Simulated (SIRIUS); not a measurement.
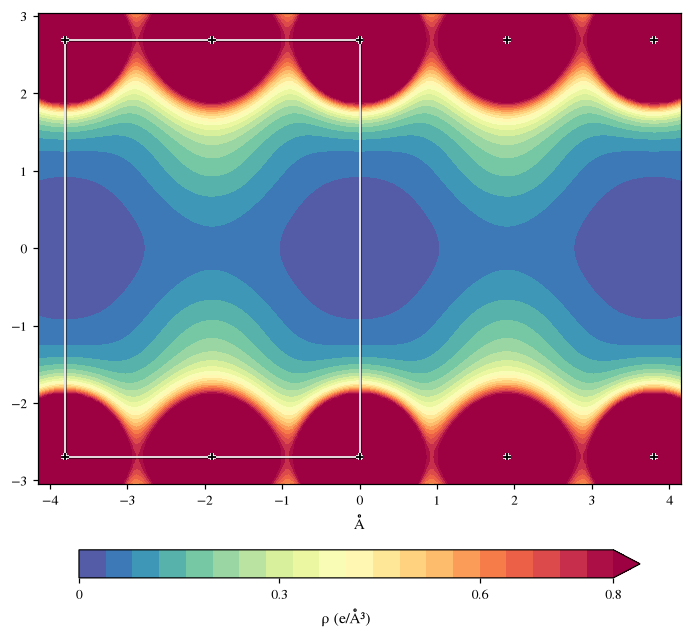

The electron density on a plane through atoms (crosses mark nuclei in the plane).

Level of theory: Kohn-Sham DFT of a periodic cell, PBE, all-electron FP-LAPW in SIRIUS 7.12.0.

Candidates:
A. CuO, a = 4.68 Å, b = 3.42 Å, c = 5.13 Å, α = 90.00°, β = 99.54°, γ = 90.00°. Space group C2/c.
B. Cu$_{3}$N, a = 3.81 Å, b = 3.81 Å, c = 3.81 Å, α = 90.00°, β = 90.00°, γ = 90.00°. Space group Pm-3m.
C. KF, a = 3.26 Å, b = 3.26 Å, c = 3.26 Å, α = 90.00°, β = 90.00°, γ = 90.00°. Space group Pm-3m; a cell that goes back to a database of computed crystals (as listed there, or changed since), not necessarily the ambient phase.

Which candidate gave the map?

Answer. Candidate B: Cu$_{3}$N on the (110) plane of the conventional cell, which holds Cu and N. Cu–N (1.90 Å): ρ at the midpoint is about 0.76 e/Å³.

Run times: 3 timed runs behind this (inputs of 2 to 4 atoms) took 75 s to 6.2 min of wall time each, on 1 to 2 threads of Arm Neoverse V2 or Intel Xeon 6975P-C (Granite Rapids). The hosts were shared with other jobs, which can slow a run.
